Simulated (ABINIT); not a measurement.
Optical-spectrum calculation of TiTeSe (part 2 of 2)

The same run, continued: TiTeSe (3 atoms in the cell); Kohn-Sham DFT of a periodic cell, LDA, PseudoDojo NC SR LDA v0.4.1 standard, no spin polarisation (ABINIT 10.8.3); cutoff 1088.46 eV, 8×8×4 k-mesh, fermi-dirac of 0.05 eV. The structure derives from a Materials Project entry.

Geometry of the input (Å; fractional positions):
```
3.6851  0.0000  0.0000
-1.8426  3.1914  0.0000
0.0000  0.0000  6.6348
Te 0.6667  0.3333  0.2517
Se 0.3333  0.6667  0.7696
Ti 0.0000  0.0000  0.9787
```

### What the program printed, continued
```
 Mean square residual over all n,k,spin=   24.532E-10; max=  14.805E-07
 reduced coordinates (array xred) for    3 atoms
       0.666666666667      0.333333333333      0.251667940000
       0.333333333333      0.666666666667      0.769617680000
       0.000000000000      0.000000000000      0.978715390000
 rms dE/dt=  3.1212E-02; max dE/dt=  4.2371E-02; dE/dt below (all hartree)
    1       0.000000000000      0.000000000000      0.042370999667
    2       0.000000000000      0.000000000000     -0.076296505488
    3       0.000000000000      0.000000000000      0.033927689906

 cartesian coordinates (angstrom) at end:
    1      1.84256395453108     1.06380479515303     1.66975401602199
    2     -0.00000000001764     2.12760959030607     5.10622136447547
    3      0.00000000000000     0.00000000000000     6.49353252144486

 cartesian forces (hartree/bohr) at end:
    1     -0.00000000000000    -0.00000000000000    -0.00337938582862
    2     -0.00000000000000    -0.00000000000000     0.00608534662957
    3     -0.00000000000000    -0.00000000000000    -0.00270596080095
 frms,max,avg= 2.4893979E-03 6.0853466E-03   0.000E+00  0.000E+00 -5.807E-08 h/b

 cartesian forces (eV/Angstrom) at end:
    1     -0.00000000000000    -0.00000000000000    -0.17377500622552
    2     -0.00000000000000    -0.00000000000000     0.31292110521466
    3     -0.00000000000000    -0.00000000000000    -0.13914609898914
 frms,max,avg= 1.2800999E-01 3.1292111E-01   0.000E+00  0.000E+00 -2.986E-06 e/A
 length scales=  1.000000000000  1.000000000000  1.000000000000 bohr
              =  0.529177210544  0.529177210544  0.529177210544 angstroms
 Fermi (or HOMO) energy (hartree) =   0.17906   Average Vxc (hartree)=  -0.38072
 Eigenvalues (hartree) for nkpt=  30  k points:
 kpt#   1, nband= 27, wtk=  0.00781, kpt=  0.0000  0.0000  0.1250 (reduced coord)
  -1.91596   -1.57066   -1.57066   -1.57026   -1.57026   -1.57022   -1.15534   -1.15534
  -1.15360   -1.15360   -1.15294   -1.05425   -1.05425   -1.05343   -0.31503   -0.24597
   0.00141    0.09393    0.09393    0.15161    0.19159    0.19159    0.21214    0.21214
   0.21233    0.30292    0.30292
      occupation numbers for kpt#   1
   2.00000    2.00000    2.00000    2.00000    2.00000    2.00000    2.00000    2.00000
   2.00000    2.00000    2.00000    2.00000    2.00000    2.00000    2.00000    2.00000
   2.00000    2.00000    2.00000    2.00000    0.00218    0.00218    0.00000    0.00000
   0.00000    0.00000    0.00000
 prteigrs : prtvol=0 or 1, do not print more k-points.

--- !EnergyTerms
iteration_state     : {dtset: 1, }
comment             : Components of total free energy in Hartree
kinetic             :  1.58435503229480E+02
hartree             :  8.53515249662033E+01
xc                  : -5.67379720072744E+01
Ewald energy        : -1.54017727915552E+02
psp_core            :  6.63260881323196E+00
local_psp           : -2.45515529755545E+02
non_local_psp       : -7.94069600599279E+01
internal            : -2.85258552729384E+02
'-kT*entropy'       : -3.45633067729588E-04
total_energy        : -2.85258898362452E+02
total_energy_eV     : -7.76229006344371E+03
band_energy         : -3.74189577381071E+01
...

 Cartesian components of stress tensor (hartree/bohr^3)
  sigma(1 1)=  1.76501598E-04  sigma(3 2)=  0.00000000E+00
  sigma(2 2)=  1.76501598E-04  sigma(3 1)=  0.00000000E+00
  sigma(3 3)=  1.23304879E-04  sigma(2 1)=  1.05891288E-13

-Cartesian components of stress tensor (GPa)         [Pressure= -4.6712E+00 GPa]
- sigma(1 1)=  5.19285630E+00  sigma(3 2)=  0.00000000E+00
- sigma(2 2)=  5.19285630E+00  sigma(3 1)=  0.00000000E+00
- sigma(3 3)=  3.62775479E+00  sigma(2 1)=  3.11542926E-09

================================================================================
== DATASET  2 ==================================================================

--- !DatasetInfo
iteration_state: {dtset: 2, }
dimensions: {natom: 3, nkpt: 30, mband: 34, nsppol: 1, nspinor: 1, nspden: 1, mpw: 6388, }
cutoff_energies: {ecut:  40.0, pawecutdg:  -1.0, }
electrons: {nelect:   4.40000000E+01, charge:   0.00000000E+00, occopt:   3.00000000E+00, tsmear:   1.83746611E-03, }
meta: {optdriver: 0, ionmov: 0, optcell: 0, iscf: -3, paral_kgb: 0, }
...

 mkfilename : getden/=0, take file _DEN from output of DATASET   1.

 Exchange-correlation functional for the present dataset will be:
  LDA: Perdew-Wang 92 LSD fit to Ceperley-Alder data - ixc=7
  J.P.Perdew and Y.Wang, PRB 45, 13244 (1992)

 Real(R)+Recip(G) space primitive vectors, cartesian coordinates (Bohr,Bohr^-1):
 R(1)=  6.9638825  0.0000000  0.0000000  G(1)=  0.1435981  0.0829064  0.0000000
 R(2)= -3.4819412  6.0308991  0.0000000  G(2)=  0.0000000  0.1658128  0.0000000
 R(3)=  0.0000000  0.0000000 12.5378615  G(3)=  0.0000000  0.0000000  0.0797584
 Unit cell volume ucvol=  5.2657104E+02 bohr^3
 Angles (23,13,12)=  9.00000000E+01  9.00000000E+01  1.20000000E+02 degrees

 getcut: wavevector=  0.0000  0.0000  0.0000  ngfft=  40  40  72
         ecut(hartree)=     40.000   => boxcut(ratio)=   2.01704
--------------------------------------------------------------------------------

================================================================================

--- !BeginCycle
iteration_state: {dtset: 2, }
solver: {iscf: -3, nstep: 120, nline: 4, wfoptalg: 0, }
tolerances: {tolwfr: 1.00E-12, }
...

     iter   Etot(hartree)      deltaE(h)  residm     vres2
 Non-SCF case, kpt    1 (  0.00000  0.00000  0.12500), residuals and eigenvalues=
  8.19E-13  5.55E-13  4.40E-13  2.86E-13  3.72E-13  2.51E-13  6.99E-13  5.21E-13
  2.60E-13  7.09E-13  9.89E-13  2.80E-13  8.64E-13  4.58E-13  5.77E-13  3.97E-13
  2.52E-13  4.11E-13  4.97E-13  7.70E-13  3.61E-13  6.49E-13  4.27E-13  6.73E-13
  6.76E-13  7.62E-13  6.32E-13  7.58E-13  9.87E-13  8.10E-13  4.49E-10  1.55E-08
  3.22E-05  2.53E-06
 -1.9160E+00 -1.5707E+00 -1.5707E+00 -1.5703E+00 -1.5703E+00 -1.5702E+00
 -1.1553E+00 -1.1553E+00 -1.1536E+00 -1.1536E+00 -1.1529E+00 -1.0543E+00
 -1.0543E+00 -1.0534E+00 -3.1503E-01 -2.4597E-01  1.4056E-03  9.3932E-02
  9.3932E-02  1.5161E-01  1.9159E-01  1.9159E-01  2.1214E-01  2.1214E-01
  2.1233E-01  3.0292E-01  3.0292E-01  3.4998E-01  4.0616E-01  4.9121E-01
  4.9121E-01  5.0803E-01  5.7743E-01  5.8201E-01
 prteigrs : prtvol=0 or 1, do not print more k-points.

--- !ResultsGS
iteration_state: {dtset: 2, }
comment   : Summary of ground state results
lattice_vectors:
- [  6.9638825,   0.0000000,   0.0000000, ]
- [ -3.4819412,   6.0308991,   0.0000000, ]
- [  0.0000000,   0.0000000,  12.5378615, ]
lattice_lengths: [   6.96388,    6.96388,   12.53786, ]
lattice_angles: [ 90.000,  90.000, 120.000, ] # degrees, (23, 13, 12)
lattice_volume:   5.2657104E+02
convergence: {deltae:  0.000E+00, res2:  0.000E+00, residm:  9.986E-13, diffor:  0.000E+00, }
etotal    :  -2.85258898E+02
entropy   :   0.00000000E+00
fermie    :   1.79057763E-01
cartesian_stress_tensor: null
pressure_GPa: null
xred      :
- [  6.6667E-01,   3.3333E-01,   2.5167E-01, Te]
- [  3.3333E-01,   6.6667E-01,   7.6962E-01, Se]
- [  0.0000E+00,   0.0000E+00,   9.7872E-01, Ti]
cartesian_forces: null
force_length_stats: {min: null, max: null, mean: null, }
...

 Integrated electronic density in atomic spheres:
 ------------------------------------------------
 Atom  Sphere_radius  Integrated_density
    1        2.00000         11.96683266
    2        2.00000         13.26172606
    3        2.00000          9.45967827
================================================================================

 ----iterations are completed or convergence reached----

 Mean square residual over all n,k,spin=   55.515E-14; max=  99.864E-14
 reduced coordinates (array xred) for    3 atoms
       0.666666666667      0.333333333333      0.251667940000
       0.333333333333      0.666666666667      0.769617680000
       0.000000000000      0.000000000000      0.978715390000

 cartesian coordinates (angstrom) at end:
    1      1.84256395453108     1.06380479515303     1.66975401602199
    2     -0.00000000001764     2.12760959030607     5.10622136447547
    3      0.00000000000000     0.00000000000000     6.49353252144486
 length scales=  1.000000000000  1.000000000000  1.000000000000 bohr
              =  0.529177210544  0.529177210544  0.529177210544 angstroms
 Eigenvalues (hartree) for nkpt=  30  k points:
 kpt#   1, nband= 34, wtk=  0.00781, kpt=  0.0000  0.0000  0.1250 (reduced coord)
  -1.91596   -1.57066   -1.57066   -1.57026   -1.57026   -1.57022   -1.15534   -1.15534
  -1.15360   -1.15360   -1.15294   -1.05425   -1.05425   -1.05343   -0.31503   -0.24597
   0.00141    0.09393    0.09393    0.15161    0.19159    0.19159    0.21214    0.21214
   0.21233    0.30292    0.30292    0.34998    0.40616    0.49121    0.49121    0.50803
   0.57743    0.58201
      occupation numbers for kpt#   1
   2.00000    2.00000    2.00000    2.00000    2.00000    2.00000    2.00000    2.00000
   2.00000    2.00000    2.00000    2.00000    2.00000    2.00000    2.00000    2.00000
   2.00000    2.00000    2.00000    2.00000    0.00218    0.00218    0.00000    0.00000
   0.00000    0.00000    0.00000    0.00000    0.00000    0.00000    0.00000    0.00000
   0.00000    0.00000
 prteigrs : prtvol=0 or 1, do not print more k-points.

--- !EnergyTerms
iteration_state     : {dtset: 2, }
comment             : Components of total free energy in Hartree
kinetic             :  1.58435504280714E+02
hartree             :  8.53515249662033E+01
xc                  : -5.67379720072744E+01
Ewald energy        : -1.54017727915552E+02
psp_core            :  6.63260881323196E+00
local_psp           : -2.45515529755545E+02
non_local_psp       : -7.94069607938195E+01
internal            : -2.85258552412042E+02
'-kT*entropy'       : -3.45633030926385E-04
total_energy        : -2.85258898045073E+02
...

--- !EnergyTermsDC
iteration_state     : {dtset: 2, }
comment             : '"Double-counting" decomposition of free energy'
band_energy         : -3.74189577183871E+01
Ewald energy        : -1.54017727915552E+02
psp_core            :  6.63260881323196E+00
xc_dc               : -1.00454475908709E+02
internal            : -2.85258552729416E+02
'-kT*entropy'       : -3.45633030926385E-04
total_energy_dc     : -2.85258898362447E+02
...

================================================================================
== DATASET  3 ==================================================================

--- !DatasetInfo
iteration_state: {dtset: 3, }
dimensions: {natom: 3, nkpt: 30, mband: 30, nsppol: 1, nspinor: 1, nspden: 1, mpw: 6388, }
cutoff_energies: {ecut:  40.0, pawecutdg:  -1.0, }
electrons: {nelect:   4.40000000E+01, charge:   0.00000000E+00, occopt:   3.00000000E+00, tsmear:   1.83746611E-03, }
meta: {optdriver: 8, wfk_task: 7, }
...

 mkfilename : getwfk/=0, take file _WFK from output of DATASET   2.

 Exchange-correlation functional for the present dataset will be:
  LDA: Perdew-Wang 92 LSD fit to Ceperley-Alder data - ixc=7
  J.P.Perdew and Y.Wang, PRB 45, 13244 (1992)

--------------------------------------------------------------------------------

 Computation of velocity matrix elements (DDK)

 Parameters extracted from the Abinit header:
    ecut:     40.0
    nkpt:    256
    mband:   34
    nsppol:  1
    nspinor: 1
    useylm:  0
    inclvkb: 2
    bmin: 1, bmax: 34
    Computing diagonal and off-diagonal matrix elements
    Between band index bmin: 1, bmax: 34

== END DATASET(S) ==============================================================
================================================================================

 -outvars: echo values of variables after computation  --------
            acell      1.0000000000E+00  1.0000000000E+00  1.0000000000E+00 Bohr
           etotal1    -2.8525889836E+02
           etotal2    -2.8525889836E+02
           etotal3     0.0000000000E+00
            fcart1    -0.0000000000E+00 -0.0000000000E+00 -3.3793858286E-03
                      -0.0000000000E+00 -0.0000000000E+00  6.0853466296E-03
                      -0.0000000000E+00 -0.0000000000E+00 -2.7059608010E-03
            fcart3     0.0000000000E+00  0.0000000000E+00  0.0000000000E+00
                       0.0000000000E+00  0.0000000000E+00  0.0000000000E+00
                       0.0000000000E+00  0.0000000000E+00  0.0000000000E+00
            rprim      6.9638824871E+00  0.0000000000E+00  0.0000000000E+00
                      -3.4819412436E+00  6.0308991428E+00  0.0000000000E+00
                       0.0000000000E+00  0.0000000000E+00  1.2537861549E+01
           strten1     1.7650159822E-04  1.7650159821E-04  1.2330487917E-04
                       0.0000000000E+00  0.0000000000E+00  1.0589128812E-13
           strten3     0.0000000000E+00  0.0000000000E+00  0.0000000000E+00
                       0.0000000000E+00  0.0000000000E+00  0.0000000000E+00
           xangst      1.8425639545E+00  1.0638047952E+00  1.6697540160E+00
                      -1.7639514565E-11  2.1276095903E+00  5.1062213645E+00
                       0.0000000000E+00  0.0000000000E+00  6.4935325214E+00
             xred      6.6666666667E-01  3.3333333333E-01  2.5166794000E-01
                       3.3333333333E-01  6.6666666667E-01  7.6961768000E-01
                       0.0000000000E+00  0.0000000000E+00  9.7871539000E-01
 Calculation completed.
```

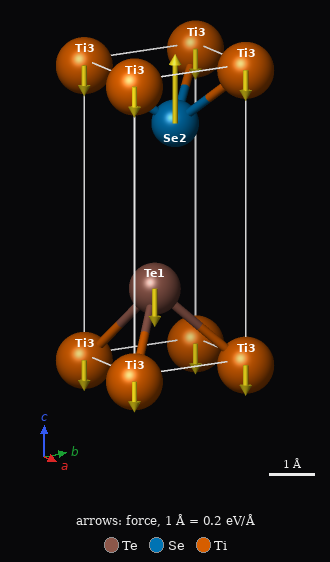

*Forces on the atoms as yellow arrows (ball-and-stick view of the cell of the calculation, seen slightly off an axis; atoms are numbered from 1 in the order of the input).*

The largest act on Se2 (0.31 eV/Å); Te1 (0.17 eV/Å); Ti3 (0.14 eV/Å). The geometry is not a stationary point of this energy.

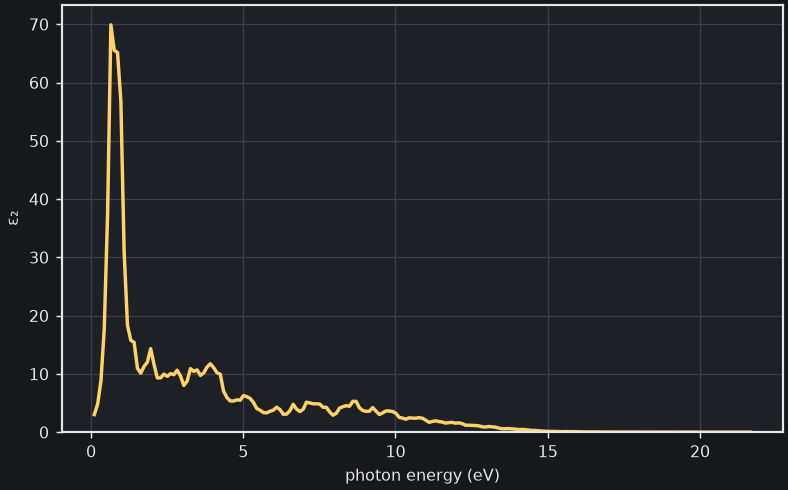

*Imaginary part of the dielectric function (first component that the program prints).*

The highest peak, 69.9, lies at 0.65 eV.

### Summary

| quantity | value |
| --- | --- |
| outcome | converged |
| space group (tolerance 0.01 Å) | P3m1 (156) |
| electrons treated | 44 |
| free energy | −7762.2901 eV |
| Fermi energy of the self-consistent step | 4.872 eV |
| pressure | −4.67 GPa |
| largest force (length of the vector) | 0.313 eV/Å |
| wall time | 12 min |
| peak memory | 0.95 GiB |

### Notes

Points of doubt noted for this run: no intraband term.

Hardware: one thread of Intel Xeon Platinum 8488C (Sapphire Rapids). The host was shared with other jobs.
